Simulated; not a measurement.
System: C, space group R-3m (No. 166).

Structure:
```yaml
crystal:
  lattice:
    - [1.23253, 0.71160, 3.34938]
    - [-1.23253, 0.71160, 3.34938]
    - [0.00000, -1.42320, 3.34938]
  atoms:
    - { symbol: C, position: [0.16658, 0.16658, 0.16658] }
    - { symbol: C, position: [0.83342, 0.83342, 0.83342] }
```

How it was computed, with an electronic-structure code: mode Grüneisen parameters, minus d ln(frequency) over d ln(volume), from cells at 0.98 and 1.02 times the rest volume with shape and atoms relaxed, modes matched by rank; plane waves with PAW datasets, Γ-centred k mesh. Level: PBE with D3(BJ), no spin polarisation.

- wave cutoff: 420 eV
- k mesh: 12×12×12
- occupations: fixed
- phonon method: linear response
- q mesh: 1×1×1

Describe the result: the mode Grüneisen parameters against frequency.

They run from −0.05 to 0.19.

| at | frequency (cm⁻¹) | γ |
| --- | --- | --- |
| (0 0 0) | 866.0 | −0.05 |
| (0 0 0) | 1560.4 | 0.19 |
| (0 0 0) | 1560.4 | 0.19 |

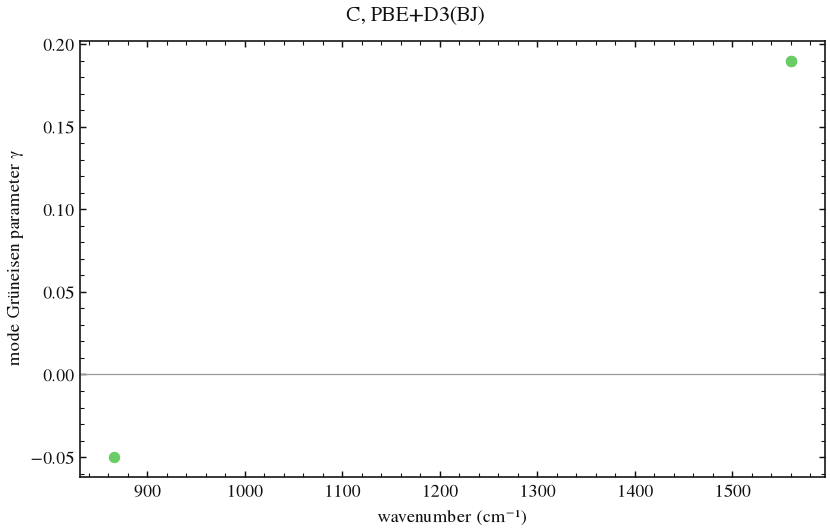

Caveats: a crossing between the sampled k points may be missed; coarse k mesh; response not fully shown to be converged on the k mesh.

Wall time of the runs: PBE+D3(BJ) cell relaxation (2 atoms), 3.2 s; PBE+D3(BJ) fixed-volume relaxation (2 runs, 2 atoms), 7 to 8.7 s each; PBE+D3(BJ) phonon run (3 runs), 64 to 68 s each. They ran on one thread of Intel Xeon 6975P-C (Granite Rapids). Each time covers all that its run computed. The hosts were shared, so the times are rough. The program was a development build.
